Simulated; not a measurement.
Consider CuAu3.

Space group Pm-3m; the calculation finds a residual pressure of about 8 GPa at this fixed cell. Spin-orbit coupling, left out here, splits and shifts the levels of such heavy elements, by tenths of an eV up to several eV.

```cif
data_structure
_symmetry_space_group_name_H-M 'P 1'
_symmetry_Int_Tables_number 1
_cell_length_a 3.9800
_cell_length_b 3.9800
_cell_length_c 3.9800
_cell_angle_alpha 90.000
_cell_angle_beta 90.000
_cell_angle_gamma 90.000
_cell_volume 63.04
loop_
_atom_site_label
_atom_site_type_symbol
_atom_site_fract_x
_atom_site_fract_y
_atom_site_fract_z
_atom_site_occupancy
Cu1 Cu 0.00000 0.00000 0.00000 1
Au1 Au 0.00000 0.50000 0.50000 1
Au2 Au 0.50000 0.00000 0.50000 1
Au3 Au 0.50000 0.50000 0.00000 1
```

All numbers below come from DFT PBE, scalar-relativistic, plane waves, PAW.

What makes up the frontier states of this crystal?

The calculation finds no gap at the Fermi level.
The states at the Fermi level: Au 6s (40 %), Au 5d (35 %) and Cu 4s (10 %) by Löwdin projection on a minimal orbital set; in space Au about 80 % and Cu about 20 %.

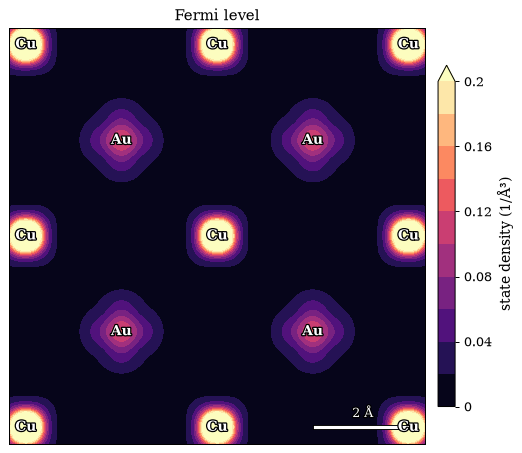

Computed densities of these states (window −0.25 to +0.25 eV about the Fermi level) on the (001) plane of the conventional cell.

Core electrons are frozen (PAW), so the fields are smoothed inside the atomic spheres.

The run took 11 s on 1 thread of Arm Neoverse N1, on a shared host, peak memory 0.36 GiB.
